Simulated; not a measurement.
Input

```
crystal:
  lattice:
    - [0.0, 4.5221819349, 4.5221819349]
    - [4.5221819349, 0.0, 4.5221819349]
    - [4.5221819349, 4.5221819349, 0.0]
  atoms:
    - { symbol: Zn, position: [0.25, 0.25, 0.25] }
    - { symbol: Zn, position: [0.0, 0.0, 0.0] }
    - { symbol: In, position: [0.625, 0.625, 0.125] }
    - { symbol: In, position: [0.625, 0.125, 0.625] }
    - { symbol: In, position: [0.125, 0.625, 0.625] }
    - { symbol: In, position: [0.625, 0.625, 0.625] }
    - { symbol: O, position: [0.3811189788, 0.3811189788, 0.3811189788] }
    - { symbol: O, position: [0.8566430636, 0.3811189788, 0.3811189788] }
    - { symbol: O, position: [0.3811189788, 0.8566430636, 0.3811189788] }
    - { symbol: O, position: [0.3811189788, 0.3811189788, 0.8566430636] }
    - { symbol: O, position: [0.8688810212, 0.8688810212, 0.3933569364] }
    - { symbol: O, position: [0.8688810212, 0.3933569364, 0.8688810212] }
    - { symbol: O, position: [0.8688810212, 0.8688810212, 0.8688810212] }
    - { symbol: O, position: [0.3933569364, 0.8688810212, 0.8688810212] }
basis:
  ecutwfc: 420
kpoints:
  mp_grid: { grid: [6, 6, 6] }
  band_path:
    path:
      - [[0.0, 0.0, 0.0], [0.5, 0.0, 0.5], [0.625, 0.25, 0.625]]
      - [[0.375, 0.375, 0.75], [0.0, 0.0, 0.0], [0.5, 0.5, 0.5], [0.5, 0.25, 0.75], [0.5, 0.0, 0.5]]
    npoints: 10
hamiltonian:
  xc: pbe
scf:
  occupations: { method: gaussian, width: 0.02 }
  n_extra_bands: 35
output:
  forces: true
  stress: true
  eigenvalues: true
  populations: true
  dos: { projected: true, de: 0.02, nscf_kmesh: { grid: [9, 9, 9] } }
  bader: false
  write_density: true
  write_potential: true
  elf: true
  volumetric_format: npy
```

Command:

```sh
dft run input.yaml --threads 4 --pin off --max-ram 10240MiB --backend cpu --events-out ev --progress --plain --runs-dir out
```

Below, planes, directions and counts refer to the conventional cell (a = 9.04 Å, b = 9.04 Å, c = 9.04 Å, α = 90.00°, β = 90.00°, γ = 90.00°).

Space group Fd-3m; a cell that goes back to a database of computed crystals (as listed there, or changed since), not necessarily the ambient phase.

Computed with an electronic-structure code, DFT PBE, scalar-relativistic, plane waves, PAW.

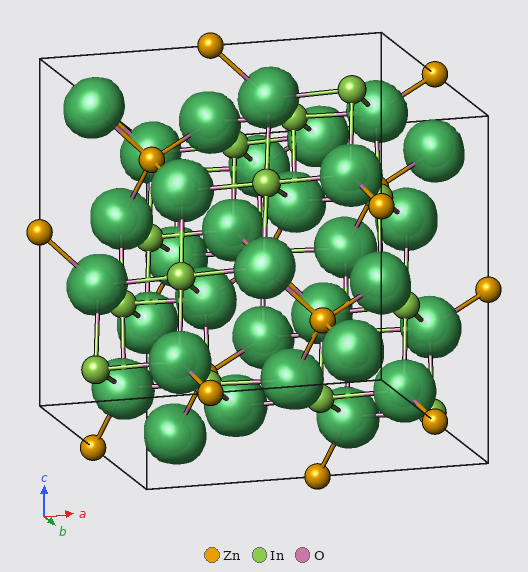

ZnIn$_{2}$O$_{4}$. Isosurface of the ELF at 0.75 (green), seen at an oblique angle. Core shells and regions of very low density are left out. Sticks mark near contacts.

Core electrons are frozen (PAW), and the valence fields are smoothed inside the atomic spheres.

Describe the localisation domains.

The ELF exceeds this value in 32 regions wrapped around O (the valence shell of each), counted in one cell of 56 atoms. Regions shared between cells count once.

Values along some short contacts:
Zn–O (2.05 Å): the ELF peaks at about 0.85 in the valence shell of O, 0.6 Å from its nucleus, and is about 0.20 at the midpoint: no shared electron pair shows on this line. In–O (2.21 Å): the ELF peaks at about 0.85 in the valence shell of O, 0.6 Å from its nucleus, and is about 0.15 at the midpoint; no shared electron pair shows on this line.

Cost: the PBE single point behind this (14 atoms in its input) took 67 s (wall time) on 4 threads of AMD EPYC (Zen 3), with a peak memory of 1.1 GiB. The host was shared, and the program was a development build.
